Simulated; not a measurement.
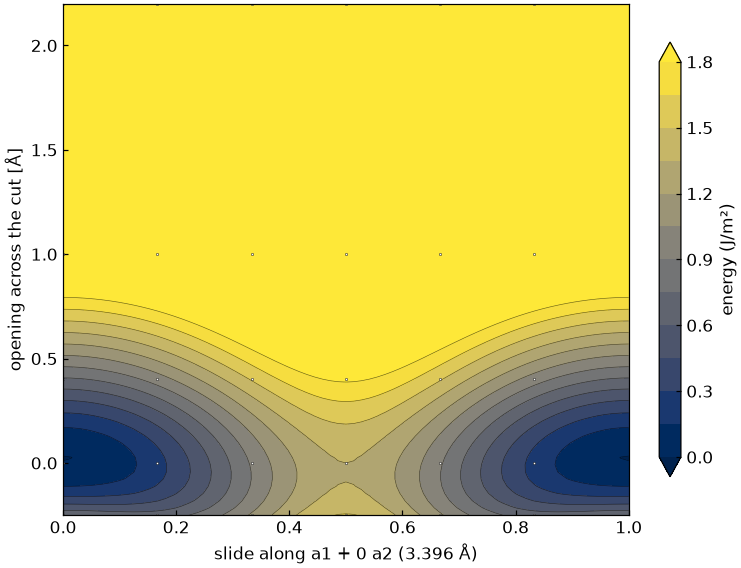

InGaN2 (P3m1, No. 156; 8 atoms in the cell). 
- Rigid slide and opening across a plane, one cut a cell; the plane is (0 0 1) of the conventional cell, and the faces at the cut hold N and In.
- Coordinates scanned: (1) slide along a1 + 0 a2 (3.396 Å); (2) opening across the cut.
- Nothing is relaxed (rigid halves).
- The grid has 6 × 5 points; 20 points were computed and 10 follow by symmetry.
- Points are written as (first, second).
- Energies are in J/m², from the lowest grid point.
- The band gap closes in part of the range.
- Theory: DFT PBE, scalar-relativistic, plane waves, PAW. Settings: cutoff 520 eV, k-mesh 11×11×3 in the order of the run's cell vectors, gaussian smearing 0.03 eV, no spin polarisation.

The picture shows filled contours, dots at the grid points, one colour for all values above the top of the scale. Between grid points the surface is interpolated.

> Where is the minimum, and how stiff is the well along each coordinate?

The interpolated minimum is at the first coordinate ≈ 0.000, opening across the cut ≈ 0.00 Å. The curvatures there are about 11 eV and 9.8 eV/Å², with a cross term of about 0 eV/Å (per cell of 9.99 Å²). Round the minimum the two coordinates are nearly uncoupled.

PAW datasets: the set soft_1.

Time and hardware: the run behind this (8 atoms in its input) took 44 min (wall time) on 2 threads of Arm Neoverse N1. Command: `dft run input.yaml --threads 2 --pin off --max-ram 4096MiB --backend cpu --events-out ev --progress --plain --runs-dir out`. The host was shared, and the program was a development build.
